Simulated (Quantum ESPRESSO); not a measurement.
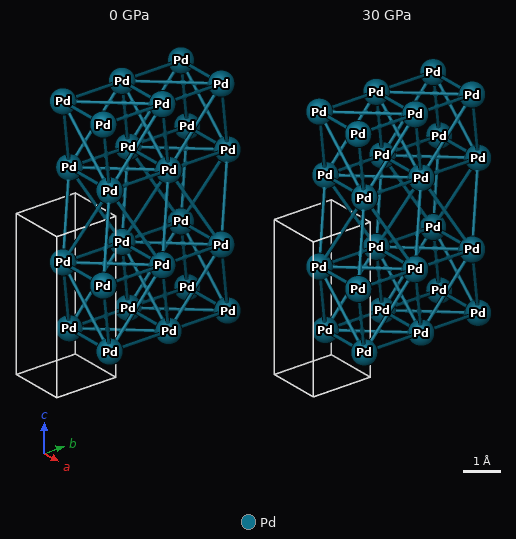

Solid Pd (set up in P6_3/mmc), relaxed (cell and atoms) at several target pressures. The picture shows the first and the last member. A ball-and-stick model of the cell of the calculation, repeated 2 × 3 × 2 with one cell outlined, seen slightly off an axis.

Computed with Quantum ESPRESSO 7.5: PBEsol, GBRV 1.5 PBEsol. Set-up: plane-wave cutoff 707.5 eV; k-point mesh 11 × 11 × 6; occupations fermi-dirac; smearing width 0.05 eV; no spin polarisation.

```json
{"pressure (GPa)": "0", "volume (Å³/atom)": "14.681", "a (Å)": "2.730", "c (Å)": "4.548"}
{"pressure (GPa)": "2", "volume (Å³/atom)": "14.541", "a (Å)": "2.722", "c (Å)": "4.532"}
{"pressure (GPa)": "5", "volume (Å³/atom)": "14.346", "a (Å)": "2.710", "c (Å)": "4.511"}
{"pressure (GPa)": "10", "volume (Å³/atom)": "14.053", "a (Å)": "2.692", "c (Å)": "4.479"}
{"pressure (GPa)": "20", "volume (Å³/atom)": "?", "a (Å)": "?", "c (Å)": "?"}
{"pressure (GPa)": "30", "volume (Å³/atom)": "13.153", "a (Å)": "2.634", "c (Å)": "4.377"}
```

Question: Fill in the missing row.

Answer: Murnaghan's form V = V₀(1 + B′P/B₀)^(−1/B′), with V₀ = 14.681 Å³ from the row at zero pressure, fits the other rows with B₀ = 204 GPa and B′ = 5.03 (largest miss 0.002 Å³). At 20 GPa it gives 14.681 × (1 + 5.03 × 20/204)^(−1/5.03) = 13.556 Å³ per atom. The calculation gives 13.559 Å³/atom (a = 2.661 Å, c = 4.423 Å). The estimate is 0.003 Å³/atom too low. From the first member to the last: Pd–Pd 2.767 → 2.665 Å, Pd–Pd 2.730 → 2.634 Å.

The whole series:

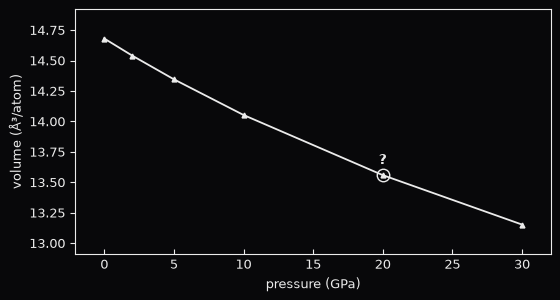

Whether another phase lies lower wasn't checked.

Cost: 6 timed runs behind this (PBEsol cell relaxation; inputs of 2 atoms) needed 47 to 62 s of wall time each (median 57 s), on 2 MPI ranks of Arm Neoverse V2. Launch command: `OMP_NUM_THREADS=1 mpirun -n 2 pw.x -nk 2 -in pw.in > pw.out`. The hosts were shared with other jobs, which can slow a run.
